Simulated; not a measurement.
## Optical-spectrum calculation, with input and output: Ta4N5

The run: optical-spectrum calculation of Ta4N5 (9 atoms in the cell). Method and program: DFT PBEsol, scalar-relativistic, plane waves, PAW, no spin polarisation.

The structure derives from a Materials Project entry. It belongs to a series of runs on one base structure; here: independent-particle dielectric function. Figures and captions count atoms from 1; the log counts them from 0 in places.

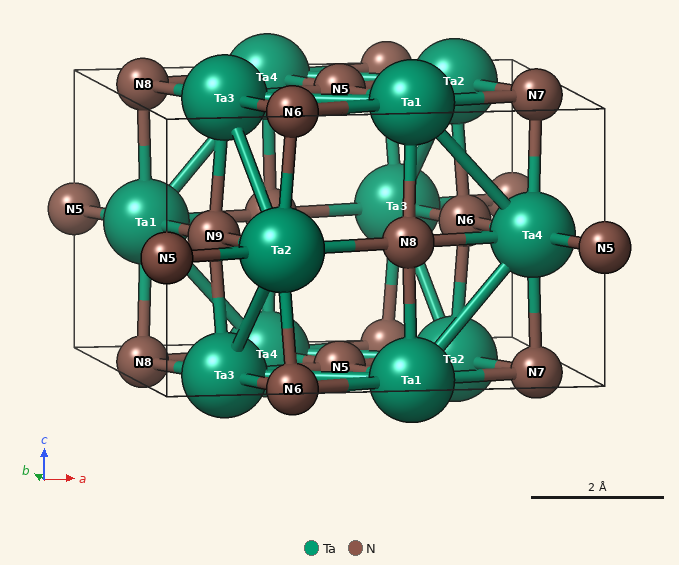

**Figure 1.** The structure as given in the input (ball-and-stick view of the cell 2 times as large as that of the calculation, set on its symmetry axes, seen slightly off an axis; atoms are numbered from 1 in the order of the input). An atom can appear more than once, as a periodic image.

### Results in brief

- outcome: converged
- space group (tolerance 0.01 Å): I4/m (87)
- electrons treated: 77
- free energy: −41129.7674 eV
- Fermi energy: 18.255 eV
- gap on the k-point mesh: none (metallic)
- hardware: 4 threads of Intel Xeon @ 2.50GHz (Skylake/Cascade Lake), 189 GiB of memory available, shared host
- wall time: 18 min (CPU time 66 min)
- peak memory: 6.7 GiB

### Notes

Results are sensitive to the k-point mesh. The program warns: the optical spectrum is taken on partly filled bands. Spin–orbit coupling is left out, which matters for Ta. The cell holds an odd number of electrons but the run has no spin polarisation.

### The input
```yaml
crystal:
  lattice:
    - [-3.4125865017, 3.4125865017, 2.1281065096]
    - [3.4125865017, -3.4125865017, 2.1281065096]
    - [3.4125865017, 3.4125865017, -2.1281065096]
  atoms:
    - { symbol: Ta, position: [0.7845897455, 0.6048378001, 0.3894275457] }
    - { symbol: Ta, position: [0.3951621999, 0.7845897455, 0.1797519454] }
    - { symbol: Ta, position: [0.6048378001, 0.2154102545, 0.8202480546] }
    - { symbol: Ta, position: [0.2154102545, 0.3951621999, 0.6105724543] }
    - { symbol: "N", position: [0.5, 0.5, 0.0] }
    - { symbol: "N", position: [0.9080820589, 0.3061156909, 0.2141977498] }
    - { symbol: "N", position: [0.6938843091, 0.9080820589, 0.601966368] }
    - { symbol: "N", position: [0.3061156909, 0.0919179411, 0.398033632] }
    - { symbol: "N", position: [0.0919179411, 0.6938843091, 0.7858022502] }
basis:
  ecutwfc: 420
kpoints:
  mp_grid: { grid: [10, 10, 10] }
hamiltonian:
  xc: pbesol
scf:
  occupations: { method: fermi_dirac, width: 0.15 }
  n_extra_bands: 36
output:
  eigenvalues: true
  optics: { e_range: [0, 14], sigma: 0.1, nscf_kmesh: { grid: [16, 16, 16] } }
checkpoint:
  read: start.run
  write: ck
  compress: false
  write_wavefunctions: false
  write_every: 100000
```

Run as:
```bash
dft run input.yaml --threads 4 --pin off --max-ram 12288MiB --backend cpu --events-out ev --progress --plain --runs-dir out
```

### What the program printed
```
Warning: checkpoint.read: basis.xc_grid differs: saved 2, current 1 (points along each axis for each point of the dense box; where the key is left out runs that use forces, runs that use the stress, dielectric runs by a finite field, finite-displacement phonons, runs of phonons.displacement_patterns under a GGA or a meta-GGA, phonons by method: dfpt, dielectric runs by the response, runs on support functions, runs on PAW files under a meta-GGA or a hybrid on one, runs at kind: all_electron or under a hybrid on a GGA, runs under a text's formulas of a gradient, and runs on PAW files that evaluate rPW86 or Becke's exchange or LYP's correlation can take a finer level, which can go by the root key accuracy; a number is taken as typed: the saved number, typed, holds this deck to the state's level, where the deck is accepted there); the SCF iterates at this deck's level from the saved density; a trajectory continued from that state goes on on another energy surface; basis.xc_grid: 2, typed and accepted, keeps it on the saved one
scf.n_extra_bands = 36 over 39 filled bands (N_el = 77.0): the run solves 75 bands
Engine: dft, x86_64-unknown-linux-gnu
Pseudopotentials: kind: paw
Pseudopotential: Ta, paw, valence charge 13, recommended cutoff 420 eV (normal), Ta.paw
Pseudopotential: N, paw, valence charge 5, recommended cutoff 420 eV (normal), N.paw
Functional definition: PBEsol
  exchange = pbesol_x
  correlation = pbesol_c
Crystal: 9 atoms, lattice volume = 99.134 Å³
Basis set: ecut = 420 eV, 1955 PW (Γ)
Bands: 75, of which v1, the nominal top of the filled ones, is band 39 counted from 1 (38 counted from 0)
Symmetry: 8 space group operations
Space group: I4/m (ITA 87), of the structure as read, at distance tolerance 4.6e-5 Å
k-points: 144 of 1000
Non-local potential: Ta, projectors of the file, l = 0: 3, l = 1: 2, l = 2: 2, l = 3: 1
Non-local potential: N, projectors of the file, l = 0: 2, l = 1: 2, l = 2: 1
PAW form: soft (Blöchl's): semilocal exchange-correlation on the pseudo side does not see the compensation charge
PAW frozen core: Ta, regenerated for the run's functional, and the local potential with it (the file was generated under x = pbe(κ = 0.804, μ = 0.2195149727645171), c = pbe(β = 0.06672455060314922))
PAW frozen core: N, regenerated for the run's functional, and the local potential with it (the file was generated under x = pbe(κ = 0.804, μ = 0.2195149727645171), c = pbe(β = 0.06672455060314922))
PAW one-centre angular grid: Ta, 590 points (default); XC on 64 Gauss nodes
PAW one-centre angular grid: N, 110 points (default); XC on 64 Gauss nodes
Initial density: read from a saved state, or passed on in memory by an earlier SCF of this step, an earlier step, the calling program or the single point that the run made first
Initial wavefunctions: pseudopotential atomic-orbital guess
Functional: x = pbesol(κ = 0.804, μ = 0.12345679012345678), c = pbesol(β = 0.046)
iter 1 solved again at ethr=4.86e-8 eV; its pass at ethr=3.10e-3 eV (dr2=3.74e-5 eV) is discarded
SCF iter   1: F=—  HF=-41129.767351 eV  |F-HF|=—  |Δ(HF+E_count)|=         —  Δρ=4.03e-7  dr2=9.35e-11  ethr=4.86e-8  ⟨swp⟩=4.0  Hψ=81161  notcnv=0
eigensolver tolerance schedule: the retry pair's looser diagonalisation over-reported the residual by 399912.96 of it (diagonalisation noise at an unbounded share of the residual, at the tolerance the schedule requests for it); recorded, not acted on — ethr = c·dr2/N_el stays at c = 1.0e-1
preconditioner: auto → LDOS  [metal: Δε(μ)=0.025 eV  Ē_g=16.261 eV  σ=0.150 eV  W_gap=0.04  n_scr=36 (ndim 8)  ℏωp=25.0 eV  f_vac=0.015  D(μ)=1.70/eV (n_scr^D=12)  β→1.0]
SCF iter   2: F=—  HF=-41129.767351 eV  |F-HF|=—  |Δ(HF+E_count)|=   3.25e-7  Δρ=4.53e-7  dr2=2.45e-10  ethr=1.00e-12  ⟨swp⟩=3.9  Hψ=23296  notcnv=0
SCF iter   3: F=—  HF=-41129.767351 eV  |F-HF|=—  |Δ(HF+E_count)|=  5.82e-11  Δρ=1.37e-7  dr2=1.85e-11  ethr=1.00e-12  ⟨swp⟩=1.0  Hψ=10800  notcnv=0
SCF iter   4: F=—  HF=-41129.767351 eV  |F-HF|=—  |Δ(HF+E_count)|=  2.18e-11  Δρ=1.20e-7  dr2=1.81e-11  ethr=1.00e-12  ⟨swp⟩=6.2  Hψ=29756  notcnv=0
SCF iter   5: F=-41129.767351 eV  HF=-41129.767351 eV  |F-HF|=2.91e-11  |Δ(HF+E_count)|=  7.28e-12  Δρ=4.02e-8  dr2=1.97e-12  ethr=1.00e-12  ⟨swp⟩=1.0  Hψ=22176  notcnv=0
SCF 1 converged in 5 iterations: F = -41129.767351 eV  dr2 = 1.97e-12
  greatest PAW one-centre occupation: 1.000 electrons in one spin orbital (limit 2), on the Ta atom at site 3 (counted from 0), in its partial waves of l = 0
```

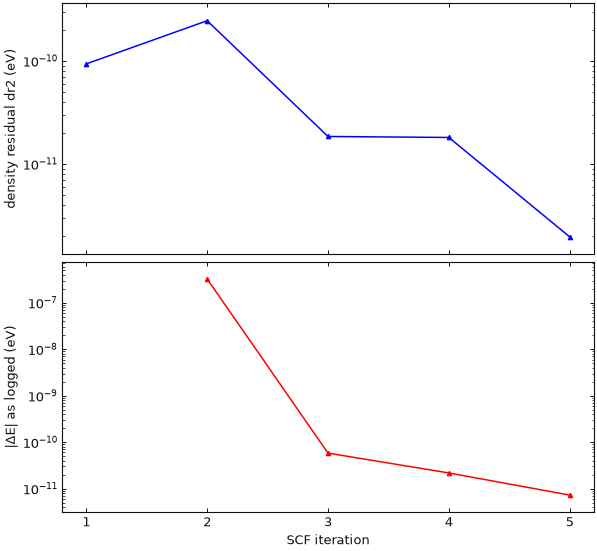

**Figure 2.** Convergence of the self-consistent field: density residual dr2 and size of the energy change against the SCF iteration. The residual comes down, with one marked jump up, by a factor of about 2.5, at step 2.

```
NSCF: frozen V_eff on 554 k-points
Optics k sum: 0 of 554 k-points
Optics k sum: 28 of 554 k-points
Optics k sum: 56 of 554 k-points
Optics k sum: 84 of 554 k-points
Optics k sum: 111 of 554 k-points
Optics k sum: 139 of 554 k-points
Optics k sum: 167 of 554 k-points
Optics k sum: 194 of 554 k-points
Optics k sum: 222 of 554 k-points
Optics k sum: 250 of 554 k-points
Optics k sum: 277 of 554 k-points
Optics k sum: 305 of 554 k-points
Optics k sum: 333 of 554 k-points
Optics k sum: 361 of 554 k-points
Optics k sum: 388 of 554 k-points
Optics k sum: 416 of 554 k-points
Optics k sum: 444 of 554 k-points
Optics k sum: 471 of 554 k-points
Optics k sum: 499 of 554 k-points
Optics k sum: 527 of 554 k-points
Optics k sum: 554 of 554 k-points
Optics k sum: 0 of 554 k-points
Optics k sum: 28 of 554 k-points
Optics k sum: 56 of 554 k-points
Optics k sum: 84 of 554 k-points
Optics k sum: 111 of 554 k-points
Optics k sum: 139 of 554 k-points
Optics k sum: 167 of 554 k-points
Optics k sum: 194 of 554 k-points
Optics k sum: 222 of 554 k-points
Optics k sum: 250 of 554 k-points
Optics k sum: 277 of 554 k-points
Optics k sum: 305 of 554 k-points
Optics k sum: 333 of 554 k-points
Optics k sum: 361 of 554 k-points
Optics k sum: 388 of 554 k-points
Optics k sum: 416 of 554 k-points
Optics k sum: 444 of 554 k-points
Optics k sum: 471 of 554 k-points
Optics k sum: 499 of 554 k-points
Optics k sum: 527 of 554 k-points
Optics k sum: 554 of 554 k-points
Optics k sum: 0 of 554 k-points
Optics k sum: 28 of 554 k-points
Optics k sum: 56 of 554 k-points
Optics k sum: 84 of 554 k-points
Optics k sum: 111 of 554 k-points
Optics k sum: 139 of 554 k-points
Optics k sum: 167 of 554 k-points
Optics k sum: 194 of 554 k-points
Optics k sum: 222 of 554 k-points
Optics k sum: 250 of 554 k-points
Optics k sum: 277 of 554 k-points
Optics k sum: 305 of 554 k-points
Optics k sum: 333 of 554 k-points
Optics k sum: 361 of 554 k-points
Optics k sum: 388 of 554 k-points
Optics k sum: 416 of 554 k-points
Optics k sum: 444 of 554 k-points
Optics k sum: 471 of 554 k-points
Optics k sum: 499 of 554 k-points
Optics k sum: 527 of 554 k-points
Optics k sum: 554 of 554 k-points
SCF converged after 5 iterations
Free energy (F): -41129.767351 eV
Harris-Foulkes:  -41129.767351 eV  (|F-HF|=2.91e-11)
Internal energy: -41129.635542 eV  (E = F + TS)
E sigma→0 (E₀):  -41129.701446 eV
Entropy (-TS):   -0.131809 eV (-14.645 meV/atom)
Fermi energy:    18.255397 eV
--- Per-component energies (eV) ---
  E_band       = -339.591146
  E_kinetic    = 2126.091551
  E_local      = -3203.541194  (includes V_loc(G=0)·N_el)
  E_nonlocal   = 297.315781
  E_hartree    = 1100.523686
  E_xc         = -1170.224528
  E_vxc        = -1201.416711  (∫ρ·V_xc dr)
  E_paw        = -33704.161643  (= ΣΔE_a)
  E_vpaw       = -559.089076  (= ΣTr[D̂ρ^β])
  E_aug_tail   = 0.001135  (compensation charges beyond the density's cutoff)
  E_ewald      = -6576.635410
  E_core_change = 0.995080  (= ΣΔE_core)
  E_smearing   = -0.131809  (= −TS)
  E_closure    = 0.000000  (closes the sum)
  Σ components = -41129.767351   (vs F -41129.767351, Δ=0.00e0)
--- Band table (eV; the first three rows and the last of 144) ---
  k-point 0: bands = ["-50.7988", "-50.7243", "-50.7190", "-50.7190", "-17.7204", "-17.7180", "-17.5660", "-17.5660", "-17.5561", "-17.5561", "-17.3789", "-17.2388", "-17.1888", "-17.1420", "-17.0238", "-17.0238", "0.4525", "2.2995", "2.2995", "2.7503", "3.0946", "10.9968", "10.9968", "11.4593", "11.6619", "11.9068", "12.5124", "12.5124", "12.6738", "12.6820", "13.2755", "13.2755", "13.9097", "15.6428", "15.7440", "15.7440", "16.9588", "16.9588", "17.2925", "18.8471", "19.1610", "19.3814", "19.3814", "19.8777", "19.8777", "20.0487", "20.7190", "21.8686", "22.0338", "22.3761", "22.4365", "22.6592", "23.6189", "23.6189", "25.0812", "25.0812", "25.8470", "27.3384", "27.6979", "29.2603", "29.4153", "29.4153", "29.8757", "30.2319", "30.7569", "30.7569", "31.0043", "31.0043", "33.8006", "34.1084", "35.1282", "35.4440", "35.4440", "36.5705", "37.7547"]
  k-point 1: bands = ["-50.7973", "-50.7287", "-50.7189", "-50.7162", "-17.7304", "-17.7050", "-17.5800", "-17.5664", "-17.5566", "-17.5480", "-17.3653", "-17.2293", "-17.1902", "-17.1445", "-17.0401", "-17.0238", "0.5135", "2.2422", "2.2986", "2.7200", "3.1119", "10.8774", "10.9062", "11.6445", "11.6859", "11.8802", "12.4626", "12.6714", "12.6934", "12.8626", "13.2644", "13.3246", "13.8070", "15.4099", "15.5272", "15.6615", "16.8897", "16.9377", "17.4678", "18.5702", "19.1205", "19.4129", "19.6997", "19.8699", "19.9066", "20.2716", "20.8970", "21.9823", "22.1624", "22.3079", "22.3774", "22.5694", "23.5795", "23.6624", "24.7586", "25.0982", "25.9031", "27.3886", "27.5844", "29.1120", "29.2976", "29.3457", "30.1439", "30.4733", "30.6325", "30.8693", "30.9035", "31.1730", "33.8911", "34.1901", "34.9844", "35.5184", "35.6541", "36.6797", "37.6828"]
  k-point 2: bands = ["-50.7929", "-50.7365", "-50.7185", "-50.7133", "-17.7495", "-17.6655", "-17.6142", "-17.5886", "-17.5581", "-17.5086", "-17.3333", "-17.2085", "-17.1935", "-17.1522", "-17.0859", "-17.0237", "0.6880", "2.1128", "2.2940", "2.6315", "3.1278", "10.7239", "10.7928", "11.7531", "11.7937", "12.0158", "12.4740", "12.7225", "12.8916", "13.1847", "13.2325", "13.4695", "13.6431", "14.7188", "15.2696", "15.4833", "16.5800", "16.8481", "17.7474", "18.4819", "19.1617", "19.4629", "19.5357", "19.8853", "20.5622", "20.5702", "21.3146", "22.1308", "22.1611", "22.2225", "22.3119", "22.6996", "23.4219", "23.7289", "24.3828", "25.0982", "25.6329", "27.1839", "27.6441", "28.8013", "29.2706", "29.5754", "30.0774", "30.3792", "30.6921", "30.8929", "31.2938", "31.7119", "33.8265", "34.6801", "34.7833", "35.7100", "36.1157", "36.9493", "37.5062"]
  k-point 143: bands = ["-50.7566", "-50.7566", "-50.7279", "-50.7203", "-17.7557", "-17.7278", "-17.6077", "-17.5035", "-17.5035", "-17.3806", "-17.2941", "-17.2941", "-17.2460", "-17.2460", "-17.1231", "-17.0063", "1.8247", "1.9743", "1.9743", "2.1886", "2.8161", "10.8309", "10.8309", "11.2126", "11.2291", "12.2990", "13.4004", "13.4004", "13.4142", "13.4633", "13.4639", "13.5452", "13.5452", "14.3574", "14.8013", "14.8013", "15.0571", "16.3043", "16.5456", "17.7414", "17.7414", "20.8862", "21.0968", "21.0968", "21.6013", "21.6566", "21.6566", "21.7879", "22.4070", "22.4481", "22.4481", "22.8613", "23.5783", "23.6483", "23.6483", "24.6752", "26.4522", "27.0812", "27.1944", "28.3514", "28.3514", "29.2532", "30.9985", "31.4839", "31.4839", "31.9029", "32.3441", "32.3441", "33.8369", "34.7571", "35.7515", "35.7515", "35.9747", "36.9913", "37.4954"]
```

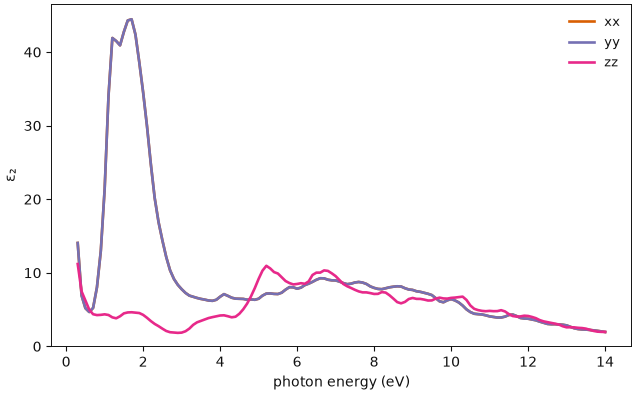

**Figure 3.** Imaginary part of the dielectric function from interband transitions of independent particles. Its largest value, about 31 on average over the axes, is at 1.7 eV.

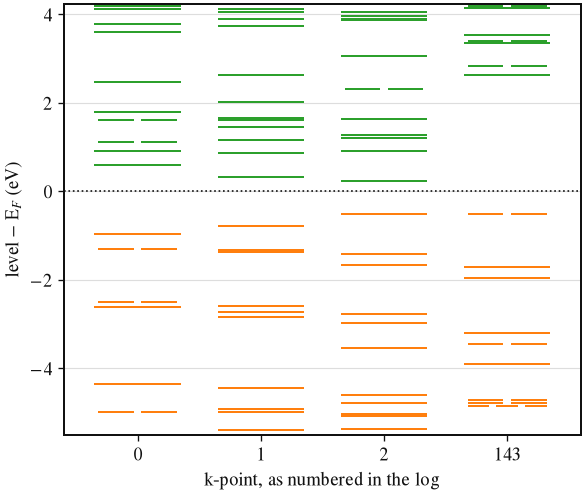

**Figure 4.** Kohn–Sham levels near the Fermi level (dotted) at the few k-points that the log prints; levels within 0.02 eV of each other stand side by side. The system is metallic on the full mesh.
